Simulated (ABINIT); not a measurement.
## Al2Ru: geometry relaxation (part 2 of 2)

Continued. System: Al2Ru (3 atoms in the cell). Method: Kohn-Sham DFT of a periodic cell, LDA, JTH PAW LDA v2.0, no spin polarisation (ABINIT 10.8.3); cutoff 408.17 eV, 12×12×12 k-mesh, fermi-dirac of 0.05 eV. The structure derives from a Materials Project entry.

Geometry of the input (Å; fractional positions):
```
-1.5604  1.5604  4.2218
1.5604  -1.5604  4.2218
1.5604  1.5604  -4.2218
Ru 0.0000  0.0000  0.0000
Al 0.3408  0.3408  -0.0000
Al 0.6592  0.6592  0.0000
```

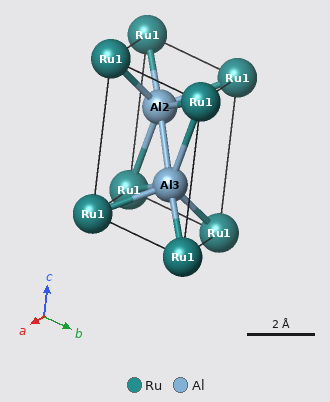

**Figure 1.** The geometry at step 1 of the log (ball-and-stick view of the reduced cell, seen slightly off an axis; atoms are numbered from 1 in the order of the input).

## Log, continued
```
--- !ResultsGS
iteration_state: {dtset: 1, itime: 2, icycle: 1, }
comment   : Summary of ground state results
lattice_vectors:
- [ -2.9364888,   2.9364888,   7.9356780, ]
- [  2.9364888,  -2.9364888,   7.9356780, ]
- [  2.9364888,   2.9364888,  -7.9356780, ]
lattice_lengths: [   8.95661,    8.95661,    8.95661, ]
lattice_angles: [141.722, 141.722,  55.247, ] # degrees, (23, 13, 12)
lattice_volume:   2.7371635E+02
convergence: {deltae:  4.121E-13, res2:  1.046E-10, residm:  6.744E-05, diffor: null, }
etotal    :  -1.00270737E+02
entropy   :   0.00000000E+00
fermie    :   4.40983885E-01
cartesian_stress_tensor: # hartree/bohr^3
- [  6.03925080E-05,   0.00000000E+00,   0.00000000E+00, ]
- [  0.00000000E+00,   6.03925080E-05,   0.00000000E+00, ]
- [  0.00000000E+00,   0.00000000E+00,   8.19743198E-05, ]
pressure_GPa:  -1.9885E+00
xred      :
- [  0.0000E+00,   0.0000E+00,   0.0000E+00, Ru]
- [  3.4095E-01,   3.4095E-01,   1.0771E-17, Al]
- [  6.5905E-01,   6.5905E-01,   2.0287E-17, Al]
cartesian_forces: # hartree/bohr
- [ -7.16372597E-31,  -7.22801448E-20,  -3.97627475E-31, ]
- [  4.06681144E-19,   1.17560565E-19,   9.01498509E-04, ]
- [ -4.06681144E-19,  -4.52804201E-20,  -9.01498509E-04, ]
force_length_stats: {min:   7.22801448E-20, max:   9.01498509E-04, mean:   6.00999006E-04, }
...

 Integrated electronic density in atomic spheres:
 ------------------------------------------------
 Atom  Sphere_radius  Integrated_density
    1        2.21047         13.79667853
    2        1.90363          0.83523945
    3        1.90363          0.83523945

---OUTPUT-----------------------------------------------------------------------

 Cartesian coordinates (xcart) [bohr]
  0.00000000000000E+00  0.00000000000000E+00  0.00000000000000E+00
 -1.71140359458188E-16  2.34399582911107E-16  5.41137546420219E+00
 -1.22711212967633E-16  2.41853805601595E-16  1.04599806179848E+01
 Reduced coordinates (xred)
  0.00000000000000E+00  0.00000000000000E+00  0.00000000000000E+00
  3.40952306543961E-01  3.40952306543961E-01  1.07712351570218E-17
  6.59047693456039E-01  6.59047693456039E-01  2.02865734422552E-17
 Cartesian forces (fcart) [Ha/bohr]; max,rms= 9.01499E-04 4.24970E-04 (free atoms)
 -7.16372597081183E-31 -7.22801448330833E-20 -3.97627474872864E-31
  4.06681144311365E-19  1.17560564981897E-19  9.01498508840700E-04
 -4.06681144310649E-19 -4.52804201488139E-20 -9.01498508840700E-04
 Gradient of E wrt nuclear positions in reduced coordinates (gred)
  2.12249837951371E-19 -2.12249837945061E-19  2.12249837949268E-19
 -7.15400192068569E-03 -7.15400192068569E-03  7.15400192068569E-03
  7.15400192068569E-03  7.15400192068570E-03 -7.15400192068570E-03
 Scale of Primitive Cell (acell) [bohr]
  8.95661315856147E+00  8.95661315856147E+00  8.95661315856148E+00
 Real space primitive translations (rprimd) [bohr]
 -2.93648883023780E+00  2.93648883023780E+00  7.93567804109352E+00
  2.93648883023780E+00 -2.93648883023780E+00  7.93567804109351E+00
  2.93648883023780E+00  2.93648883023780E+00 -7.93567804109352E+00
 Unitary Cell Volume (ucvol) [Bohr^3]=  2.73716348377482E+02
 Angles (23,13,12)= [degrees]
  1.41722481850255E+02  1.41722481850255E+02  5.52470545516354E+01
 Lengths [Bohr]
  8.95661315856147E+00  8.95661315856147E+00  8.95661315856148E+00
 Stress tensor in cartesian coordinates (strten) [Ha/bohr^3]
  6.03925080118264E-05  0.00000000000000E+00  0.00000000000000E+00
  0.00000000000000E+00  6.03925080118117E-05  0.00000000000000E+00
  0.00000000000000E+00  0.00000000000000E+00  8.19743198123887E-05
 Total energy (etotal) [Ha]= -1.00270736800870E+02

 Difference of energy with previous step (new-old):
           Absolute (Ha)=-4.29218E-04
           Relative     =-4.28060E-06

--- Iteration: ( 3/60) Internal Cycle: (1/1)
--------------------------------------------------------------------------------

---SELF-CONSISTENT-FIELD CONVERGENCE--------------------------------------------

--- !BeginCycle
iteration_state: {dtset: 1, itime: 3, icycle: 1, }
solver: {iscf: 17, nstep: 100, nline: 4, wfoptalg: 10, }
tolerances: {tolvrs: 1.00E-09, }
...

     iter   Etot(hartree)      deltaE(h)  residm     nres2
 ETOT  1  -100.27882907813    -1.003E+02 3.443E+05 4.524E+00
 ETOT  2  -100.28634622710    -7.517E-03 1.587E+03 8.806E+00
 ETOT  3  -100.27040594678     1.594E-02 2.790E+01 1.307E-01
 ETOT  4  -100.27087173335    -4.658E-04 7.101E+00 2.488E-02
 ETOT  5  -100.27083815045     3.358E-05 1.598E-01 3.908E-04
 ETOT  6  -100.27083851212    -3.617E-07 2.897E-03 2.023E-04
 ETOT  7  -100.27083812152     3.906E-07 1.169E-03 2.161E-06
 ETOT  8  -100.27083813070    -9.178E-09 3.852E-05 1.336E-07
 ETOT  9  -100.27083813046     2.436E-10 3.698E-05 1.679E-08
 ETOT 10  -100.27083813040     5.305E-11 2.528E-05 1.797E-09
 ETOT 11  -100.27083813040    -1.137E-12 2.904E-05 5.327E-11

 At SCF step   11       nres2   =  5.33E-11 < tolvrs=  1.00E-09 =>converged.

 Cartesian components of stress tensor (hartree/bohr^3)
  sigma(1 1)= -4.61403172E-06  sigma(3 2)=  0.00000000E+00
  sigma(2 2)= -4.61403172E-06  sigma(3 1)=  0.00000000E+00
  sigma(3 3)=  1.91355601E-06  sigma(2 1)=  0.00000000E+00

--- !ResultsGS
iteration_state: {dtset: 1, itime: 3, icycle: 1, }
comment   : Summary of ground state results
lattice_vectors:
- [ -2.9270680,   2.9270680,   7.9010835, ]
- [  2.9270680,  -2.9270680,   7.9010835, ]
- [  2.9270680,   2.9270680,  -7.9010835, ]
lattice_lengths: [   8.91979,    8.91979,    8.91979, ]
lattice_angles: [141.686, 141.686,  55.301, ] # degrees, (23, 13, 12)
lattice_volume:   2.7077731E+02
convergence: {deltae: -1.137E-12, res2:  5.327E-11, residm:  2.904E-05, diffor: null, }
etotal    :  -1.00270838E+02
entropy   :   0.00000000E+00
fermie    :   4.47119864E-01
cartesian_stress_tensor: # hartree/bohr^3
- [ -4.61403172E-06,   0.00000000E+00,   0.00000000E+00, ]
- [  0.00000000E+00,  -4.61403172E-06,   0.00000000E+00, ]
- [  0.00000000E+00,   0.00000000E+00,   1.91355601E-06, ]
pressure_GPa:   7.1733E-02
xred      :
- [ -3.4604E-20,   2.0275E-21,  -3.6632E-20, Ru]
- [  3.4105E-01,   3.4105E-01,   1.0853E-17, Al]
- [  6.5895E-01,   6.5895E-01,   2.0201E-17, Al]
cartesian_forces: # hartree/bohr
- [ -2.46937020E-20,  -2.46937020E-20,   1.99684234E-31, ]
- [ -2.74266308E-20,   1.35203695E-19,  -3.56187426E-04, ]
- [  5.21203328E-20,  -1.10509993E-19,   3.56187426E-04, ]
force_length_stats: {min:   3.49221683E-20, max:   3.56187426E-04, mean:   2.37458284E-04, }
...

 Integrated electronic density in atomic spheres:
 ------------------------------------------------
 Atom  Sphere_radius  Integrated_density
    1        2.21047         13.81808673
    2        1.90363          0.84061446
    3        1.90363          0.84061446

---OUTPUT-----------------------------------------------------------------------

 Cartesian coordinates (xcart) [bohr]
 -1.26427769225508E-30 -2.14446892303718E-19  3.20385529462483E-20
 -2.70128828575999E-16  3.33664284721470E-16  5.38937320026905E+00
 -4.16129262956412E-16  5.34389858221338E-16  1.04127938421404E+01
 Reduced coordinates (xred)
 -3.46042111613762E-20  2.02747843740996E-21 -3.66316895992181E-20
  3.41052792683762E-01  3.41052792683762E-01  1.08530885341794E-17
  6.58947207316238E-01  6.58947207316238E-01  2.02012039950785E-17
 Cartesian forces (fcart) [Ha/bohr]; max,rms= 3.56187E-04 1.67908E-04 (free atoms)
 -2.46937020274623E-20 -2.46937020274623E-20  1.99684233967123E-31
 -2.74266307890129E-20  1.35203695083813E-19 -3.56187426249796E-04
  5.21203328164752E-20 -1.10509993056350E-19  3.56187426249796E-04
 Gradient of E wrt nuclear positions in reduced coordinates (gred)
 -1.57770838114217E-30 -1.57773309803081E-30  1.44560289664208E-19
  2.81426660400259E-03  2.81426660400259E-03 -2.81426660400259E-03
 -2.81426660400259E-03 -2.81426660400259E-03  2.81426660400259E-03
 Scale of Primitive Cell (acell) [bohr]
  8.91978558483437E+00  8.91978558483437E+00  8.91978558483437E+00
 Real space primitive translations (rprimd) [bohr]
 -2.92706799292107E+00  2.92706799292107E+00  7.90108352120474E+00
  2.92706799292107E+00 -2.92706799292107E+00  7.90108352120473E+00
  2.92706799292107E+00  2.92706799292107E+00 -7.90108352120473E+00
 Unitary Cell Volume (ucvol) [Bohr^3]=  2.70777307567458E+02
 Angles (23,13,12)= [degrees]
  1.41686398338411E+02  1.41686398338411E+02  5.53014697607259E+01
 Lengths [Bohr]
  8.91978558483437E+00  8.91978558483437E+00  8.91978558483437E+00
 Stress tensor in cartesian coordinates (strten) [Ha/bohr^3]
 -4.61403172070940E-06  0.00000000000000E+00  0.00000000000000E+00
  0.00000000000000E+00 -4.61403172071287E-06  0.00000000000000E+00
  0.00000000000000E+00  0.00000000000000E+00  1.91355601003931E-06
 Total energy (etotal) [Ha]= -1.00270838130404E+02

 Difference of energy with previous step (new-old):
           Absolute (Ha)=-1.01330E-04
           Relative     =-1.01056E-06

 At Broyd/MD step   3, gradients are converged :
  max grad (force/stress) = 4.6140E-04 < tolmxf= 5.0000E-04 ha/bohr (free atoms)

================================================================================

 ----iterations are completed or convergence reached----

 Mean square residual over all n,k,spin=   22.214E-09; max=  29.040E-06
 reduced coordinates (array xred) for    3 atoms
      -0.000000000000      0.000000000000     -0.000000000000
       0.341052792684      0.341052792684      0.000000000000
       0.658947207316      0.658947207316      0.000000000000
 rms dE/dt=  2.2978E-03; max dE/dt=  2.8143E-03; dE/dt below (all hartree)
    1      -0.000000000000     -0.000000000000     -0.000000000000
    2       0.002814266604      0.002814266604     -0.002814266604
    3      -0.002814266604     -0.002814266604      0.002814266604

 cartesian coordinates (angstrom) at end:
    1     -0.00000000000000    -0.00000000000000     0.00000000000000
    2     -0.00000000000000     0.00000000000000     2.85193347669897
    3     -0.00000000000000     0.00000000000000     5.51021319935361

 cartesian forces (hartree/bohr) at end:
    1     -0.00000000000000    -0.00000000000000     0.00000000000000
    2     -0.00000000000000     0.00000000000000    -0.00035618742625
    3      0.00000000000000    -0.00000000000000     0.00035618742625
 frms,max,avg= 1.6790836E-04 3.5618743E-04   0.000E+00  0.000E+00  0.000E+00 h/b

 cartesian forces (eV/Angstrom) at end:
    1     -0.00000000000000    -0.00000000000000     0.00000000000000
    2     -0.00000000000000     0.00000000000000    -0.01831589387926
    3      0.00000000000000    -0.00000000000000     0.01831589387926
 frms,max,avg= 8.6341952E-03 1.8315894E-02   0.000E+00  0.000E+00  0.000E+00 e/A
 length scales=  8.919785584834  8.919785584834  8.919785584834 bohr
              =  4.720147254433  4.720147254433  4.720147254433 angstroms
 Fermi (or HOMO) energy (eV) =  12.16675   Average Vxc (eV)= -11.55822
 Eigenvalues (   eV  ) for nkpt= 163  k points:
 kpt#   1, nband= 15, wtk=  0.00058, kpt=  0.0000  0.0000  0.0000 (reduced coord)
 -60.28876  -30.38407  -30.38407  -30.30452    1.09705    6.59904    8.19225   10.11358
  10.11358   10.23240   11.18039   14.65216   16.90599   18.35030   18.35107
 prteigrs : prtvol=0 or 1, do not print more k-points.

--- !EnergyTerms
iteration_state     : {dtset: 1, itime: 3, icycle: 1, }
comment             : Components of total free energy in Hartree
kinetic             :  1.35394156293559E+01
hartree             :  2.78648489033021E+01
xc                  : -6.19422144374165E+00
Ewald energy        : -6.94210792125785E+01
psp_core            :  1.81006605502520E+00
local_psp           : -7.55037871421022E+01
PAW spherical_terms :  7.63401632043266E+00
internal            : -1.00270740890307E+02
'-kT*entropy'       : -9.72705402606141E-05
total_energy        : -1.00270838160847E+02
total_energy_eV     : -2.72850850640305E+03
...

--- !EnergyTermsDC
iteration_state     : {dtset: 1, itime: 3, icycle: 1, }
comment             : '"Double-counting" decomposition of free energy'
band_energy         : -6.88340257093190E+00
Ewald energy        : -6.94210792125785E+01
psp_core            :  1.81006605502520E+00
xc_dc               : -2.65717022175718E+01
PAW spherical_terms :  7.95377086193312E-01
internal            : -1.00270740859864E+02
'-kT*entropy'       : -9.72705402606141E-05
total_energy_dc     : -1.00270838130404E+02
total_energy_dc_eV  : -2.72850850557466E+03
...

--- !EnergyTermsWithPAWCore
iteration_state     : {dtset: 1, itime: 3, icycle: 1, }
comment             : 'Components of total free energy, including PAW core contributions'
Total energy        : -5.01058451153808E+03
Total energy DC     : -5.01058451150764E+03
Total energy (eV)   : -1.36344950461593E+05
Total energy DC (eV): -1.36344950460764E+05
...

 rms coord change=  1.6999E-04   atom, delta coord (reduced):
     1       -0.000000000000      0.000000000000     -0.000000000000
     2        0.000254982688      0.000254982688      0.000000000000
     3       -0.000254982688     -0.000254982688     -0.000000000000

 Cartesian components of stress tensor (hartree/bohr^3)
  sigma(1 1)= -4.61403172E-06  sigma(3 2)=  0.00000000E+00
  sigma(2 2)= -4.61403172E-06  sigma(3 1)=  0.00000000E+00
  sigma(3 3)=  1.91355601E-06  sigma(2 1)=  0.00000000E+00

-Cartesian components of stress tensor (GPa)         [Pressure=  7.1733E-02 GPa]
- sigma(1 1)= -1.35749500E-01  sigma(3 2)=  0.00000000E+00
- sigma(2 2)= -1.35749500E-01  sigma(3 1)=  0.00000000E+00
- sigma(3 3)=  5.62987615E-02  sigma(2 1)=  0.00000000E+00

== END DATASET(S) ==============================================================
================================================================================

 -outvars: echo values of variables after computation  --------
            acell      8.9197855848E+00  8.9197855848E+00  8.9197855848E+00 Bohr
           etotal     -1.0027083813E+02
            fcart     -2.4693702027E-20 -2.4693702027E-20  1.9968423397E-31
                      -2.7426630789E-20  1.3520369508E-19 -3.5618742625E-04
                       5.2120332816E-20 -1.1050999306E-19  3.5618742625E-04
            rprim     -3.2815452402E-01  3.2815452402E-01  8.8579298752E-01
                       3.2815452402E-01 -3.2815452402E-01  8.8579298752E-01
                       3.2815452402E-01  3.2815452402E-01 -8.8579298752E-01
           strten     -4.6140317207E-06 -4.6140317207E-06  1.9135560100E-06
                       0.0000000000E+00  0.0000000000E+00  0.0000000000E+00
           xangst     -6.6902694254E-31 -1.1348040828E-19  1.6954072078E-20
                      -1.4294601999E-16  1.7656753545E-16  2.8519334767E+00
                      -2.2020612260E-16  2.8278693452E-16  5.5102131994E+00
             xred     -3.4604211161E-20  2.0274784374E-21 -3.6631689599E-20
                       3.4105279268E-01  3.4105279268E-01  1.0853088534E-17
                       6.5894720732E-01  6.5894720732E-01  2.0201203995E-17
 Calculation completed.
```

## Trajectory as extended XYZ (Å, eV, eV/Å), 3 frames, from step=0 to step=2
```
3
Lattice="-1.5604 1.5604 4.2218 1.5604 -1.5604 4.2218 1.5604 1.5604 -4.2218" Properties=species:S:1:pos:R:3:forces:R:3 step=0 energy=-2728.49407
Ru    0.0000    0.0000    0.0000    0.0000   0.0000   0.0000
Al    0.0000    0.0000    2.8776    0.0000   0.0000   0.1268
Al    0.0000    0.0000    5.5660    0.0000   0.0000  -0.1268
3
Lattice="-1.5539 1.5539 4.1994 1.5539 -1.5539 4.1994 1.5539 1.5539 -4.1994" Properties=species:S:1:pos:R:3:forces:R:3 step=1 energy=-2728.50575
Ru    0.0000    0.0000    0.0000    0.0000   0.0000   0.0000
Al    0.0000    0.0000    2.8636    0.0000   0.0000   0.0464
Al    0.0000    0.0000    5.5352    0.0000   0.0000  -0.0464
3
Lattice="-1.5489 1.5489 4.1811 1.5489 -1.5489 4.1811 1.5489 1.5489 -4.1811" Properties=species:S:1:pos:R:3:forces:R:3 step=2 energy=-2728.50851
Ru    0.0000    0.0000    0.0000    0.0000   0.0000   0.0000
Al    0.0000    0.0000    2.8519    0.0000   0.0000  -0.0183
Al    0.0000    0.0000    5.5102    0.0000   0.0000   0.0183
```

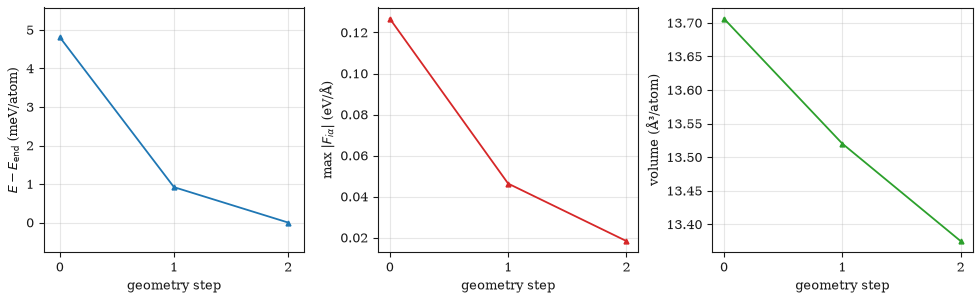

**Figure 2.** Progress of the relaxation, step by step (steps are counted from 0).

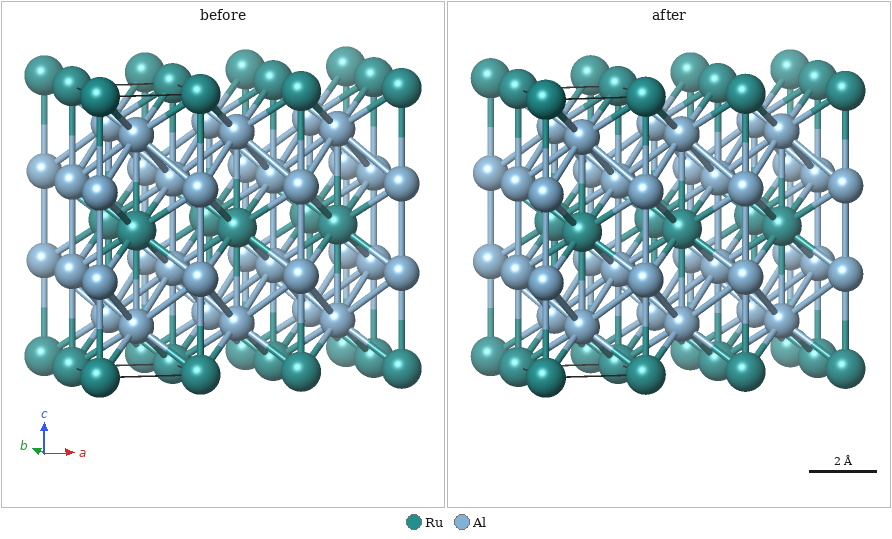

**Figure 3.** Before (left) and after (right) the relaxation, at one scale (ball-and-stick view of the cell 2 times as large as that of the calculation, set on its symmetry axes, repeated 3 × 2 × 1, seen slightly off an axis). The atoms keep their places relative to the cell (all moves are under 0.005 Å). The volume changes by −2.4 %, with a = b 3.121 → 3.098 Å (−0.7 %), c 8.444 → 8.362 Å (−1.0 %). Among the contacts that change: Al2–Al3 2.688 → 2.658 Å, Ru1–Al2 2.878 → 2.852 Å. The space group stays I4/mmm (No. 139). Over 2 geometry steps the energy falls by 4.8 meV per atom. The largest force component goes from 0.13 to 0.018 eV/Å. (Atoms are counted from 1 in the order of the input.)

Timing: the LDA cell relaxation behind this (3 atoms in its input) took 6.5 min (wall time) on one thread of Arm Neoverse V1. Launch command: `abinit run.abi > log 2>&1`. The host was shared, so the time is rough.
